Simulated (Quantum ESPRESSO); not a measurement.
Electronic-structure run, with input and output: SrNbO3 (part 3 of 3)

SrNbO3 (Pm-3m, 5 atoms in the cell); Kohn-Sham DFT of a periodic cell, r2SCAN, SG15 PBE 1.2, no spin polarisation (Quantum ESPRESSO 7.5); cutoff 1197.3 eV, 5×5×5 k-mesh, fermi-dirac of 0.05 eV. The structure derives from a Materials Project entry.

Geometry of the input (Å; fractional positions):
```
4.0697  0.0000  0.0000
0.0000  4.0697  0.0000
0.0000  0.0000  4.0697
Nb 0.0000  0.0000  0.0000
Sr 0.5000  0.5000  0.5000
O  0.5000  0.0000  0.0000
O  0.0000  0.0000  0.5000
O  0.0000  0.5000  0.0000
```

### Output, continued
```
   -45.8168 -24.9404 -21.2167 -21.2164 -21.1258  -8.1796  -7.6887  -7.6879
    -6.0954  -5.9788  -5.9003   5.0392   5.2200   5.3431   6.1396   6.2060
     6.9024   8.4337   8.4932   9.1225  14.7448  14.7672  15.3506  17.1288
    17.7581  17.9989  18.1851  18.9645  19.0666

          k = 0.4000-0.2000-0.2000 (  6344 PWs)   bands (ev):

   -45.8180 -24.9469 -21.2178 -21.1290 -21.1282  -8.4575  -7.9915  -7.6588
    -6.0893  -5.9467  -5.8376   5.1242   5.7953   6.2275   6.4489   6.6101
     7.2254   8.2880   8.3658   8.6281  13.7479  14.6502  14.6699  17.3137
    17.4019  17.6744  17.9308  18.4263  18.6045

     the Fermi energy is    13.2247 ev

!    total energy              =    -272.99113763 Ry
     estimated scf accuracy    <          2.3E-09 Ry
     smearing contrib. (-TS)   =      -0.00148046 Ry
     internal energy E=F+TS    =    -272.98965717 Ry

     The total energy is F=E-TS. E is the sum of the following terms:
     one-electron contribution =     -70.83040742 Ry
     hartree contribution      =      57.45168392 Ry
     xc contribution           =     -43.94591049 Ry
     ewald contribution        =    -215.66502317 Ry

     convergence has been achieved in  13 iterations

     Forces acting on atoms (cartesian axes, Ry/au):

     atom    1 type  1   force =     0.00000012    0.00000016    0.00000014
     atom    2 type  2   force =     0.00000003    0.00000015    0.00000006
     atom    3 type  3   force =     0.00000021   -0.00000012    0.00000008
     atom    4 type  3   force =    -0.00000028   -0.00000026   -0.00000056
     atom    5 type  3   force =    -0.00000008    0.00000007    0.00000028

     Total force =     0.000001     Total SCF correction =     0.000000
     SCF correction compared to forces is large: reduce conv_thr to get better values

     Computing stress (Cartesian axis) and pressure

          total   stress  (Ry/bohr**3)                   (kbar)     P=      -44.39
  -0.00030174   0.00000000  -0.00000000          -44.39        0.00       -0.00
   0.00000000  -0.00030177  -0.00000000            0.00      -44.39       -0.00
  -0.00000000  -0.00000000  -0.00030168           -0.00       -0.00      -44.38

=------------------------------------------------------------------------------=
   JOB DONE.
=------------------------------------------------------------------------------=
```

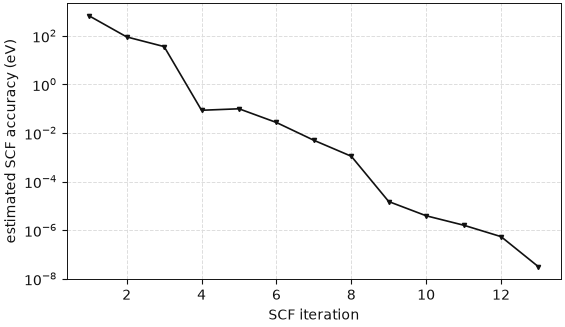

*Convergence of the self-consistent field: estimated SCF accuracy against the iteration.*

The field takes 13 iterations in all.

### Results in brief

| quantity | value |
| --- | --- |
| outcome | converged |
| space group (tolerance 0.01 Å) | Pm-3m (221) |
| electrons treated | 41 |
| free energy | −3714.2336 eV |
| Fermi energy | 13.225 eV |
| gap on the k-point mesh | none (metallic) |
| pressure | −4.44 GPa |
| largest force (length of the vector) | under 0.001 eV/Å |
| hardware | 2 threads of Intel Xeon @ 2.50GHz (Skylake/Cascade Lake), 128 GiB of memory available, shared host |
| wall time | 11 min (CPU time 21 min) |
| peak memory | 0.42 GiB |

### Notes

Further notes kept with the run: potentials made for another functional. Notes on the run: SCF correction compared to forces is large. Points of doubt noted for this run: coarse mesh; potentials made for another functional. The cell holds an odd number of electrons but the run has no spin polarisation.
